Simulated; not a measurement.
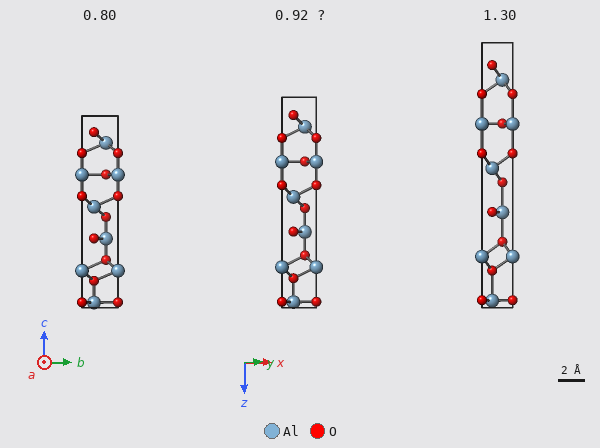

A crystal of Al₂O₃ (R3m): the ratio of the cell's length along z to its lengths across, counted as 1 for the reference, is changed at fixed volume (a c/a path), with the atoms kept at their fractional coordinates. x, y and z are the Cartesian axes of the input. The picture is a ball-and-stick view of the conventional cell (3 times the calculation's cell), seen along the a axis. Lengths and directions refer to the drawn axes.

Level of theory: DFT r2SCAN, scalar-relativistic, plane waves, PAW. (plane-wave cutoff 500 eV; k-point mesh 12 × 12 × 12; occupations gaussian; smearing width 0.05 eV; no spin polarisation). Energies (free energies at the smearing named) are counted from the cell as listed in its source, which wasn't relaxed.

| axial ratio over its reference value | E − E(ref) (meV/atom) |
| --- | --- |
| 0.80 | 327 |
| 0.85 | 176 |
| 0.92 | ? |
| 0.96 | 12 |
| 1.00 | 0 |
| 1.05 | 16 |
| 1.10 | 64 |
| 1.20 | 250 |
| 1.30 | 542 |

> Fill in the missing row.

A straight line between the two neighbours gives 72 meV/atom. A cubic through the four nearest rows (0.80, 0.85, 0.96, 1.00) gives, with Lagrange weights, (−0.1400)(327) + (0.4655)(176) + (0.9545)(12) + (−0.2800)(0) = 48 meV/atom. The calculation gives 48 meV/atom, so the cubic is right to the digits shown and the straight line 24 meV/atom too high, as the curve bends upwards here.

The whole profile:

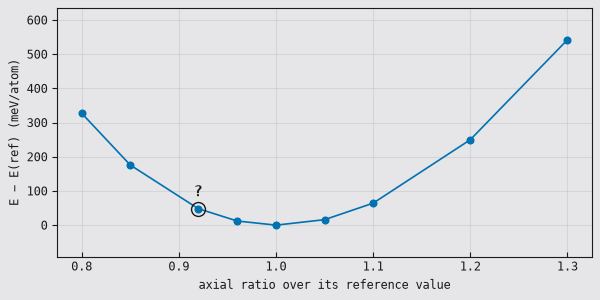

Cost: 9 of the runs behind this (r2SCAN single point; inputs of 5 atoms) took 29 to 46 s of wall time each (median 31 s), on one thread of Arm Neoverse V2. Launch command: `dft run input.yaml --threads 1 --pin off --max-ram 2560MiB --backend cpu --events-out ev --progress --plain --runs-dir out`. The hosts were shared with other jobs. The program was a development build.
